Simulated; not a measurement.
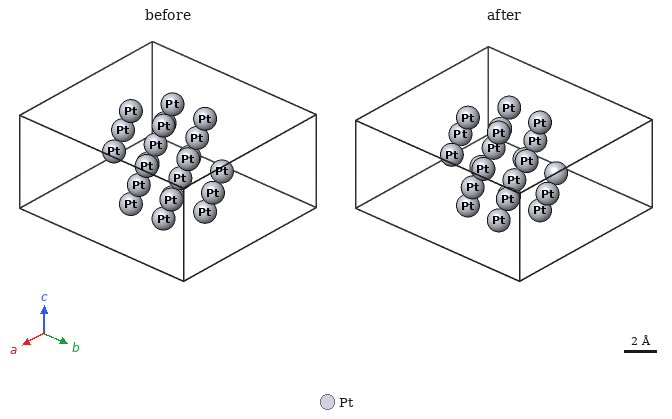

The structure of a wire of composition Pt before (left) and after (right) a relaxation, at one scale.

The picture is a spheres-only view of the cell of the calculation, with the vacuum cut short, seen from a free direction.

Case: wire along [1 1 1], 18 atoms a period.

Level of theory: DFT PBEsol, scalar-relativistic, plane waves, PAW. (plane-wave cutoff 420 eV; k-point mesh 1 × 1 × 8; occupations gaussian; smearing width 0.05 eV; no spin polarisation; cell relaxed at fixed a, b, alpha, beta, gamma; force threshold 0.02 eV/Å; at most 45 steps)

### What changed between the two?

The largest moves relative to the centre of the atoms, 0.23 Å, are those of Pt atoms. Along the periodic axis the drawn cell goes c 6.786 → 6.411 Å (−5.5 %). Some distances before and after: Pt–Pt 2.771 → 3.239 Å, Pt–Pt 2.771 → 2.531 Å, Pt–Pt 2.771 → 2.563 Å, Pt–Pt 2.771 → 2.586 Å. Among the angles between lasting bonds that change: Pt–Pt–Pt 120.0° → 129.1°, Pt–Pt–Pt 90.0° → 98.8°, Pt–Pt–Pt 60.0° → 64.9°. The energy falls by 2.970 eV per cell of the calculation in 6 accepted moves (7 points after the start). The largest force component goes from 2 to 0.017 eV/Å. At 1 point the geometry stayed and the basis and grid were re-selected for the new cell (energy shift of 8.3 meV per cell of the calculation at most each time).

Run time: the PBEsol cell relaxation behind this (18 atoms in its input) took 6.7 min of wall time on 4 threads of Arm Neoverse V2, with a peak memory of 5.2 GiB. The command was `dft run input.yaml --threads 4 --pin off --max-ram 11264MiB --backend cpu --events-out ev --progress --plain --runs-dir out`. The host was shared, and the program was a development build.
